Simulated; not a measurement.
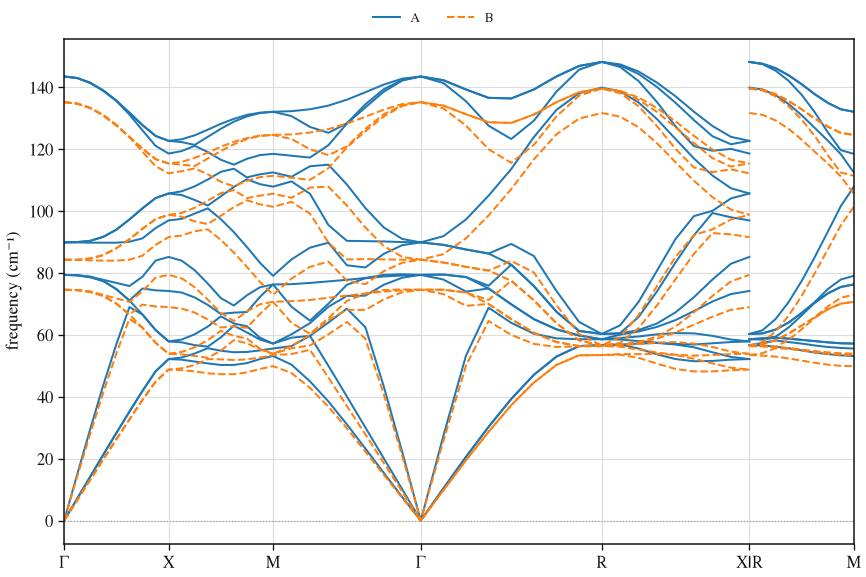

The figure compares two calculations of the phonon dispersion along Γ–X–M–Γ–R–X|R–M. The first is for AgAu₃, space group Pm-3m (No. 221).

Cell as given: a = 4.179 Å, b = 4.179 Å, c = 4.179 Å, α = 90.00°, β = 90.00°, γ = 90.00°; 4 atoms.

How it was computed, with an electronic-structure code: harmonic phonon frequencies at points of high symmetry, interpolated from the force constants of a q mesh with the long-range term in polar insulators, imaginary frequencies are negative; plane waves with PAW datasets, Γ-centred k mesh. Level: PBE, no spin polarisation.

- wave cutoff: 420 eV
- k mesh: 10×10×10
- occupations: Fermi–Dirac
- smearing width: 0.15 eV
- volume relative to the relaxed cell: 1.02
- phonon method: linear response
- q mesh: 2×2×2

In the second, the cell is compressed by 2.0 % in volume, to 17.89 Å³/atom.

### Which of A and B is the second calculation, and what did the change do?

A. The highest frequency on the path rises from 139.6 to 148.2 cm⁻¹ (+6.2 %) and the lowest frequency at R rises from 53.5 to 56.7 cm⁻¹ (+6.0 %). The shift of the highest frequency on the path amounts to a Grüneisen parameter of 3.02.

For both, limits of the calculation: metal sensitive to the k mesh.

Two timed runs behind this (PBE phonon) took 12 min of wall time each, on 2 threads of Arm Neoverse V1. Launch command: `dft run input.yaml --threads 2 --pin off --max-ram 6144MiB --backend cpu --events-out ev --progress --plain --runs-dir out`. The hosts were shared with other jobs. The program was a development build.
